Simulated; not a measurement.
## Electronic structure of Al in real space

Input file:

```
crystal:
  lattice:
    - [-2.8144222649, 0.0, 0.0]
    - [-1.4072111325, -2.4373611784, 0.0]
    - [-1.4072111325, -0.8124537261, 18.4820941423]
  atoms:
    - { symbol: Al, position: [0.9791666667, 0.9791666667, 0.0625] }
    - { symbol: Al, position: [0.8125, 0.8125, 0.5625] }
    - { symbol: Al, position: [0.1041666667, 0.1041666667, 0.6875] }
    - { symbol: Al, position: [0.2708333333, 0.2708333333, 0.1875] }
    - { symbol: Al, position: [-0.2708333333, -0.2708333333, 0.8125] }
    - { symbol: Al, position: [-0.1041666667, -0.1041666667, 0.3125] }
    - { symbol: Al, position: [0.3541666667, 0.3541666667, 0.9375] }
    - { symbol: Al, position: [0.5208333333, 0.5208333333, 0.4375] }
basis:
  ecutwfc: 420
kpoints:
  mp_grid: { grid: [16, 16, 2] }
hamiltonian:
  xc: pbe
  pseudopotentials: { kind: paw, paw: { folder: soft_1 } }
  dispersion: d3bj
scf:
  occupations: { method: gaussian, width: 0.15 }
output:
  forces: true
  stress: true
  eigenvalues: true
  write_density: true
  write_potential: true
  elf: true
  volumetric_format: npy
```

Run with:

```sh
dft run input.yaml --threads 2 --pin off --max-ram 4096MiB --backend cpu --events-out ev --progress --plain --runs-dir out
```

Below, planes, directions and counts refer to the conventional cell (a = 2.81 Å, b = 2.81 Å, c = 55.45 Å, α = 90.00°, β = 90.00°, γ = 120.00°).

Space group R3m; a point of a scan over the structure, not its minimum; a cell that goes back to a database of computed crystals (as listed there, or changed since), not necessarily the ambient phase; PAW files of the earlier set (soft_1).

Theory: DFT PBE+D3(BJ), scalar-relativistic, plane waves, PAW.

In a PAW calculation such maps are meaningful between the atoms, not at the nuclei.

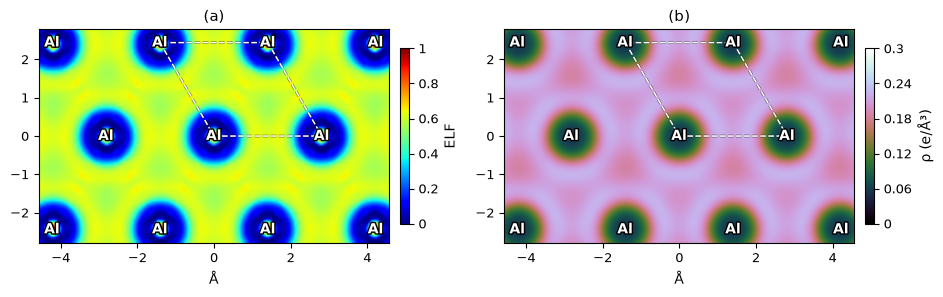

Figure 1. (a) electron localisation function; (b) valence pseudo-density on the (001) plane of the conventional cell.

Question: What does the map show?

Answer: The section cuts through Al sites.
Al–Al (2.81 Å): the density is about 0.21 e/Å³ at the midpoint; the ELF peaks at about 0.65 between the atoms.
Between the atoms the lowest density in this plane is 0.19 e/Å³.

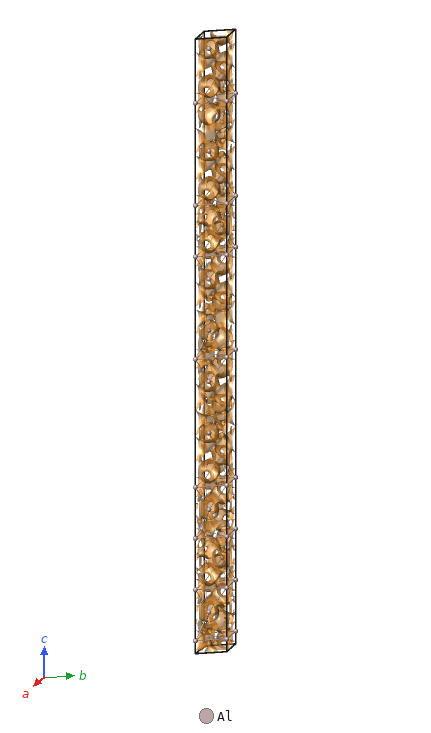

Figure 2. Isosurface of the ELF at 0.55 (orange), seen slightly off an axis. Core shells and regions of very low density are left out. Sticks mark near contacts.

Question: Describe the localisation domains.

Answer: The ELF exceeds this value in one network that runs through the whole crystal, counted in one cell of 24 atoms. Any copies at cell faces, edges or corners count once. There are no localised bonds or lone pairs at this value.

Question: Does the calculation make it a metal, or give it a gap?

Answer: It is gapless in this calculation (a metal or semimetal).

The PBE+D3(BJ) single point behind this (8 atoms in its input) took 37 s (wall time) on 2 threads of Arm Neoverse N1, with a peak memory of 0.56 GiB. The host was shared with other jobs. The program was a development build.
